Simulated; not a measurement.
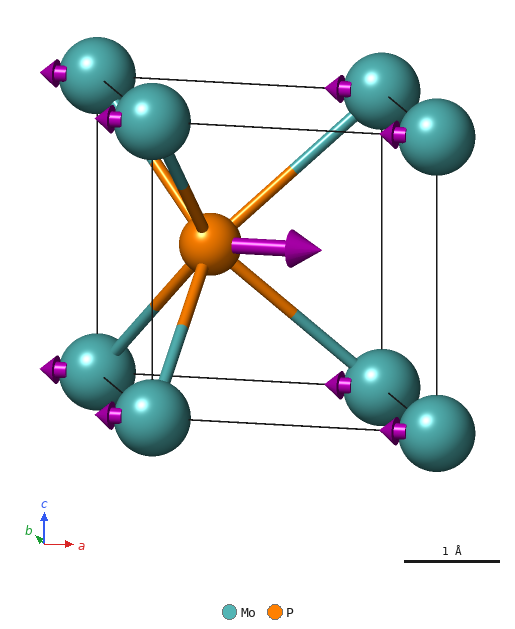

Phonons of crystalline MoP relaxed at 6 GPa, at the zone centre. The optical levels lie at 424 (×2), 426 cm⁻¹. One mode is drawn. Displacements are drawn as purple arrows; their common scale and sign are arbitrary. A ball-and-stick model of the cell of the calculation, seen slightly off an axis.

Level of theory: DFT PBEsol, scalar-relativistic, plane waves, PAW. (plane-wave cutoff 420 eV; k-point mesh 18 × 18 × 14; occupations fermi dirac; smearing width 0.15 eV; target pressure 6 GPa; no spin polarisation)

The frequencies depend somewhat on the k-mesh and the smearing.

### To which level does it belong?

The level at 424 cm⁻¹. This is the E′ mode (doubly degenerate; one member of the set is drawn), the lowest optical level, infrared- and Raman-active by symmetry. The P sublattice moves against the Mo sublattice, along a; the kinetic energy is shared as P 76 %, Mo 24 %. The crystal is a metal, so free carriers screen the infrared response.

The PBEsol phonon run behind this needed 2.1 min on one thread of Intel Xeon at 2.7 GHz, with a peak memory of 1.1 GiB. The command was `dft run input.yaml --threads 1 --pin off --max-ram 3072MiB --backend cpu --events-out ev --progress --plain --runs-dir out`. The host was shared, and the program was a development build.
